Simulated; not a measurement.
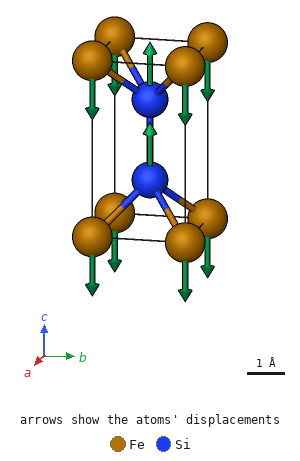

Phonons of crystalline FeSi2 at 0.98 times its rest volume, space group P4/mmm (No. 123), at the zone centre. The optical levels lie at 238 (×2), 308 (×2), 379, 577 cm⁻¹. One mode is drawn. The green arrows give the relative displacements of the atoms. A ball-and-stick model of the cell of the calculation, seen slightly off an axis.

Theory: DFT LDA, scalar-relativistic, plane waves, PAW. Settings: plane-wave cutoff 420 eV; k-point mesh 16 × 16 × 8; occupations fermi dirac; smearing width 0.15 eV; no spin polarisation.

The frequencies depend somewhat on the k-mesh and the smearing.

Q: Which of these frequencies is the drawn mode's?

A: The level at 379 cm⁻¹. This is the A₂u mode, optical level 3 of 4, counted from below, infrared-active by symmetry. The Fe sublattice moves against the Si sublattice, along c; the kinetic energy is shared as Fe 50 %, Si 50 %. In this calculation the crystal has no gap, so free carriers would screen its infrared response.

Limits of the set-up: an element that often carries a moment was run without spin polarisation.

The LDA phonon run behind this needed 1.8 min on one thread of Arm Neoverse V1, with a peak memory of 1 GiB. Launch command: `dft run input.yaml --threads 1 --pin off --max-ram 3072MiB --backend cpu --events-out ev --progress --plain --runs-dir out`. The host was shared with other jobs. The program was a development build.
